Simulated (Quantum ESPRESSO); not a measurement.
## Geometry relaxation of MgB$_{2}$ (part 2 of 2)

MgB$_{2}$ (P6/mmm, 3 atoms in the cell); Kohn-Sham DFT of a periodic cell, PBE, SSSP 1.3 efficiency PBE, no spin polarisation (Quantum ESPRESSO 7.5); cutoff 748.31 eV, 10×10×8 k-mesh, fermi-dirac of 0.05 eV. The structure derives from an entry of the Crystallography Open Database.

Geometry of the input (Å; fractional positions):
```
3.0850  0.0000  0.0000
-1.5425  2.6717  0.0000
0.0000  0.0000  3.5230
Mg 0.0000  0.0000  0.0000
B  0.6667  0.3333  0.5000
B  0.3333  0.6667  0.5000
```

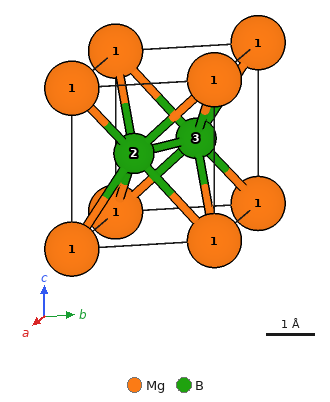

**Figure 1.** The input geometry (ball-and-stick view of the cell of the calculation, seen slightly off an axis; atoms are numbered from 1 in the order of the input). An atom can appear more than once, as a periodic image.

### The program's output, continued
```
          k = 0.0000 0.2309 0.0000 (  1360 PWs)   bands (ev):

    -4.1230   5.2525   5.3419   6.7804   9.8759  13.2163  15.3817  16.4499
    16.7953

          k = 0.0000 0.2309 0.1095 (  1348 PWs)   bands (ev):

    -3.9933   4.3894   5.3343   6.8258  11.0893  13.3154  14.5762  16.5024
    17.4990

          k = 0.0000 0.2309 0.2189 (  1344 PWs)   bands (ev):

    -3.6318   2.8071   5.5252   6.9394  12.8471  13.5147  14.1879  16.6369
    18.3316

          k = 0.0000 0.2309 0.3284 (  1346 PWs)   bands (ev):

    -3.1582   1.4998   5.7413   7.0595  12.3015  13.8387  16.5347  16.7870
    18.2707

          k = 0.0000 0.2309-0.4378 (  1342 PWs)   bands (ev):

    -2.9006   0.9545   5.8403   7.1114  11.9933  13.9926  16.8574  17.8627
    18.8497

          k = 0.0000 0.3464 0.0000 (  1346 PWs)   bands (ev):

    -3.2687   3.1859   6.0615   6.1513  10.5966  12.6930  13.4407  16.5496
    18.7549

          k = 0.0000 0.3464 0.1095 (  1357 PWs)   bands (ev):

    -3.1446   3.2706   5.2390   6.1040  11.5317  12.5403  13.1550  17.4429
    18.7790

          k = 0.0000 0.3464 0.2189 (  1350 PWs)   bands (ev):

    -2.8004   3.4610   3.7382   6.2106  10.9797  12.9662  14.7033  18.3890
    18.4446

          k = 0.0000 0.3464 0.3284 (  1354 PWs)   bands (ev):

    -2.3563   2.4244   3.7772   6.3229  10.0058  13.4288  17.0097  17.4613
    18.1314

          k = 0.0000 0.3464-0.4378 (  1350 PWs)   bands (ev):

    -2.1198   1.9074   3.8998   6.3714   9.6277  13.6486  17.1163  17.1816
    19.2301

          k = 0.0000 0.4619 0.0000 (  1344 PWs)   bands (ev):

    -2.1019   1.2260   5.5899   7.1642  11.2853  11.6220  12.5829  15.4316
    20.7991

          k = 0.0000 0.4619 0.1095 (  1342 PWs)   bands (ev):

    -1.9852   1.3239   5.6308   6.3045  10.4546  12.0827  13.4142  16.4294
    19.5184

          k = 0.0000 0.4619 0.2189 (  1359 PWs)   bands (ev):

    -1.6640   1.5862   4.8347   5.7330   9.0322  12.6285  15.5938  17.7004
    17.9847

          k = 0.0000 0.4619 0.3284 (  1356 PWs)   bands (ev):

    -1.2565   1.9007   3.6291   5.8406   7.9296  13.1319  16.8843  16.9837
    18.4811

          k = 0.0000 0.4619-0.4378 (  1360 PWs)   bands (ev):

    -1.0444   2.0558   3.1365   5.8870   7.5062  13.3946  16.5472  16.6361
    20.0889

          k = 0.0000-0.5774 0.0000 (  1346 PWs)   bands (ev):

    -0.9268  -0.2218   5.4276   7.8204  10.6796  11.4765  12.9132  14.6592
    20.1320

          k = 0.0000-0.5774 0.1095 (  1350 PWs)   bands (ev):

    -0.8190  -0.1135   5.4679   7.0344   9.4921  11.9985  14.0105  15.6473
    19.3908

          k = 0.0000-0.5774 0.2189 (  1354 PWs)   bands (ev):

    -0.5218   0.1767   5.5687   5.6485   7.9326  12.5066  16.3176  17.0963
    17.8257

          k = 0.0000-0.5774 0.3284 (  1360 PWs)   bands (ev):

    -0.1435   0.5235   4.5026   5.6748   6.7545  13.0259  16.7318  16.8224
    18.9207

          k = 0.0000-0.5774-0.4378 (  1356 PWs)   bands (ev):

     0.0540   0.6916   4.0377   5.7205   6.3017  13.3042  16.3243  16.4752
    20.6119

          k = 0.1000 0.1732 0.0000 (  1353 PWs)   bands (ev):

    -4.2956   5.1757   5.9792   6.7187   9.7461  14.0078  14.8880  15.8829
    17.1060

          k = 0.1000 0.1732 0.1095 (  1351 PWs)   bands (ev):

    -4.1647   4.2207   6.0477   6.7784  10.9866  14.1041  14.6017  15.5507
    17.6233

          k = 0.1000 0.1732 0.2189 (  1344 PWs)   bands (ev):

    -3.7996   2.6272   6.2253   6.9096  13.3386  13.7472  14.4703  15.5222
    18.2754

          k = 0.1000 0.1732 0.3284 (  1340 PWs)   bands (ev):

    -3.3198   1.3103   6.4242   7.0459  12.9894  14.3810  15.6507  16.3692
    18.6967

          k = 0.1000 0.1732-0.4378 (  1326 PWs)   bands (ev):

    -3.0575   0.7594   6.5144   7.1048  12.6972  14.5416  15.7183  17.1050
    18.1805

          k = 0.1000 0.2887 0.0000 (  1352 PWs)   bands (ev):

    -3.6088   4.2227   5.7277   5.8352  10.4082  13.7141  14.2161  15.8263
    18.1468

          k = 0.1000 0.2887 0.1095 (  1345 PWs)   bands (ev):

    -3.4824   4.2975   4.9036   5.7962  11.5937  13.1785  14.0334  16.3091
    18.5671

          k = 0.1000 0.2887 0.2189 (  1343 PWs)   bands (ev):

    -3.1314   3.3383   4.5202   5.9309  11.9058  13.7014  14.6128  16.7189
    17.3919

          k = 0.1000 0.2887 0.3284 (  1350 PWs)   bands (ev):

    -2.6759   2.0609   4.7598   6.0766  10.9659  14.3637  15.9081  16.9752
    17.3706

          k = 0.1000 0.2887-0.4378 (  1348 PWs)   bands (ev):

    -2.4313   1.5321   4.8722   6.1405  10.6075  14.5788  15.5881  17.1757
    18.7306

          k = 0.1000 0.4041 0.0000 (  1355 PWs)   bands (ev):

    -2.5968   2.2633   5.0613   6.7707  11.2935  12.3846  13.2265  15.9101
    19.4030

          k = 0.1000 0.4041 0.1095 (  1350 PWs)   bands (ev):

    -2.4770   2.3544   5.1106   5.8911  11.3088  12.4746  13.6173  16.6771
    18.1343

          k = 0.1000 0.4041 0.2189 (  1353 PWs)   bands (ev):

    -2.1461   2.5967   4.3705   5.2697   9.9480  13.5586  15.0906  16.4019
    18.4956

          k = 0.1000 0.4041 0.3284 (  1360 PWs)   bands (ev):

    -1.7237   2.8738   3.1560   5.4156   8.8887  14.0081  15.0699  17.9520
    19.1623

          k = 0.1000 0.4041-0.4378 (  1354 PWs)   bands (ev):

    -1.5020   2.6373   3.0291   5.4821   8.4836  14.3285  14.5739  19.1863
    19.2912

          k = 0.1000 0.5196 0.0000 (  1347 PWs)   bands (ev):

    -1.3095   0.4578   4.7247   7.7549  10.8894  12.1276  12.9975  15.0393
    18.6873

          k = 0.1000 0.5196 0.1095 (  1347 PWs)   bands (ev):

    -1.1980   0.5604   4.7796   6.9370   9.8111  12.8040  13.9166  15.8113
    17.7302

          k = 0.1000 0.5196 0.2189 (  1353 PWs)   bands (ev):

    -0.8921   0.8361   4.9173   5.5192   8.2977  13.3327  15.5400  16.3101
    18.3470

          k = 0.1000 0.5196 0.3284 (  1356 PWs)   bands (ev):

    -0.5068   1.1684   4.3461   5.0780   7.1465  13.7401  14.6867  18.7538
    19.2834

          k = 0.1000 0.5196-0.4378 (  1362 PWs)   bands (ev):

    -0.3081   1.3315   3.8748   5.1470   6.7015  14.0780  14.1618  19.0235
    20.5646

          k = 0.2000 0.3464 0.0000 (  1353 PWs)   bands (ev):

    -2.7639   3.1221   4.2182   6.6342  11.2611  12.7612  14.9678  15.1003
    18.5393

          k = 0.2000 0.3464 0.1095 (  1355 PWs)   bands (ev):

    -2.6430   3.2090   4.2780   5.7473  11.8257  12.4362  15.0938  15.7436
    17.3258

          k = 0.2000 0.3464 0.2189 (  1350 PWs)   bands (ev):

    -2.3089   3.4411   4.1454   4.5353  10.4572  14.6546  14.7561  16.5026
    16.5971

          k = 0.2000 0.3464 0.3284 (  1347 PWs)   bands (ev):

    -1.8813   2.9660   3.7159   4.6588   9.4257  14.0030  15.7718  17.0650
    17.9647

          k = 0.2000 0.3464-0.4378 (  1360 PWs)   bands (ev):

    -1.6561   2.4638   3.8476   4.7360   9.0337  13.6711  15.9195  17.2250
    19.4905

          k = 0.2000 0.4619 0.0000 (  1349 PWs)   bands (ev):

    -1.6146   1.5697   3.4059   7.6599  11.2518  12.2995  14.2625  15.7277
    17.4635

          k = 0.2000 0.4619 0.1095 (  1351 PWs)   bands (ev):

    -1.5010   1.6648   3.4785   6.8058  10.3282  13.4336  14.7974  15.6279
    17.0697

          k = 0.2000 0.4619 0.2189 (  1350 PWs)   bands (ev):

    -1.1891   1.9204   3.6655   5.3500   8.9071  13.8993  15.3622  16.3999
    17.9769

          k = 0.2000 0.4619 0.3284 (  1353 PWs)   bands (ev):

    -0.7962   2.2277   3.8656   4.1729   7.8129  12.8985  16.0151  18.4273
    19.0170

          k = 0.2000 0.4619-0.4378 (  1358 PWs)   bands (ev):

    -0.5934   2.3783   3.6695   3.9852   7.3905  12.5224  16.1651  18.9042
    20.3388

          k = 0.2000 0.5774 0.0000 (  1345 PWs)   bands (ev):

    -0.4685   0.2171   3.1893   8.3942  10.3363  13.2287  13.5378  15.6129
    17.1260

          k = 0.2000 0.5774 0.1095 (  1348 PWs)   bands (ev):

    -0.3629   0.3210   3.2642   7.5893   9.3789  14.3329  14.3757  15.0836
    17.0241

          k = 0.2000 0.5774 0.2189 (  1346 PWs)   bands (ev):

    -0.0724   0.5998   3.4591   6.1949   7.8957  13.5727  15.5280  16.6018
    18.2868

          k = 0.2000 0.5774 0.3284 (  1360 PWs)   bands (ev):

     0.2942   0.9335   3.6808   5.0559   6.7463  12.5360  15.9637  19.0785
    20.1378

          k = 0.2000 0.5774-0.4378 (  1360 PWs)   bands (ev):

     0.4834   1.0957   3.7848   4.5981   6.2979  12.1516  16.1116  20.8797
    20.9699

          k = 0.3000 0.5196 0.0000 (  1357 PWs)   bands (ev):

    -0.3903   0.8972   2.0685   8.7285  10.0864  13.2918  14.0907  16.4522
    16.5341

          k = 0.3000 0.5196 0.1095 (  1341 PWs)   bands (ev):

    -0.2843   0.9962   2.1532   7.8950   9.2278  14.3691  14.6751  15.1657
    17.7269

          k = 0.3000 0.5196 0.2189 (  1352 PWs)   bands (ev):

     0.0053   1.2655   2.3723   6.4788   7.8206  12.9447  16.5816  17.0800
    18.3003

          k = 0.3000 0.5196 0.3284 (  1350 PWs)   bands (ev):

     0.3663   1.5972   2.6180   5.3339   6.7097  11.7776  18.1038  18.4630
    19.4615

          k = 0.3000 0.5196-0.4378 (  1362 PWs)   bands (ev):

     0.5499   1.7634   2.7306   4.8760   6.2742  11.3548  18.3333  18.8525
    21.1184

     the Fermi energy is     7.6391 ev

!    total energy              =     -46.43400880 Ry
     estimated scf accuracy    <          5.1E-11 Ry
     smearing contrib. (-TS)   =      -0.00044190 Ry
     internal energy E=F+TS    =     -46.43356690 Ry

     The total energy is F=E-TS. E is the sum of the following terms:
     one-electron contribution =       4.98582058 Ry
     hartree contribution      =       1.93173030 Ry
     xc contribution           =      -7.65422805 Ry
     ewald contribution        =     -14.39687284 Ry
     one-center paw contrib.   =     -31.30001689 Ry

     convergence has been achieved in   8 iterations

     Forces acting on atoms (cartesian axes, Ry/au):

     atom    1 type  1   force =     0.00000000    0.00000000    0.00000000
     atom    2 type  2   force =     0.00000000    0.00000000    0.00000000
     atom    3 type  2   force =    -0.00000000   -0.00000000   -0.00000000

     Total force =     0.000000     Total SCF correction =     0.000000

     Computing stress (Cartesian axis) and pressure

          total   stress  (Ry/bohr**3)                   (kbar)     P=      -14.09
  -0.00009453  -0.00000000   0.00000000          -13.91       -0.00        0.00
  -0.00000000  -0.00009453   0.00000000           -0.00      -13.91        0.00
   0.00000000   0.00000000  -0.00009837            0.00        0.00      -14.47

     BFGS Geometry Optimization
     Energy error            =      4.0E-52 Ry
     Gradient error          =      1.3E-26 Ry/Bohr

     bfgs converged in   1 scf cycles and   0 bfgs steps
     (criteria: energy <  1.0E-05 Ry, force <  4.0E-04 Ry/Bohr)

     End of BFGS Geometry Optimization

     Final energy             =     -46.4340088004 Ry
Begin final coordinates

ATOMIC_POSITIONS (crystal)
Mg               0.0000000000        0.0000000000        0.0000000000
B                0.6666666667        0.3333333333        0.5000000000
B                0.3333333333        0.6666666667        0.5000000000
End final coordinates

=------------------------------------------------------------------------------=
   JOB DONE.
=------------------------------------------------------------------------------=
```

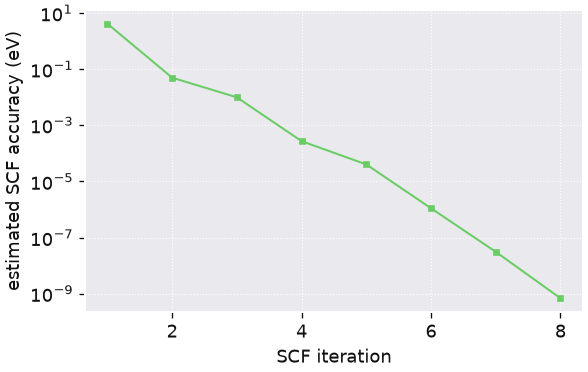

**Figure 2.** Convergence of the self-consistent field: estimated SCF accuracy against the iteration. The field takes 8 iterations in all.

### Results in brief

| quantity | value |
| --- | --- |
| outcome | converged |
| space group (tolerance 0.01 Å) | P6/mmm (191) |
| electrons treated | 8 |
| free energy | −631.7669 eV |
| Fermi energy | 7.639 eV |
| gap on the k-point mesh | none (metallic) |
| pressure | −1.41 GPa |
| final volume | 29.04 Å³ |
| largest force (length of the vector) | under 0.001 eV/Å |
| hardware | 1 thread of Arm Neoverse V2, 24 GiB of memory available, shared host |
| wall time | 9.2 s |
| peak memory | 0.07 GiB |
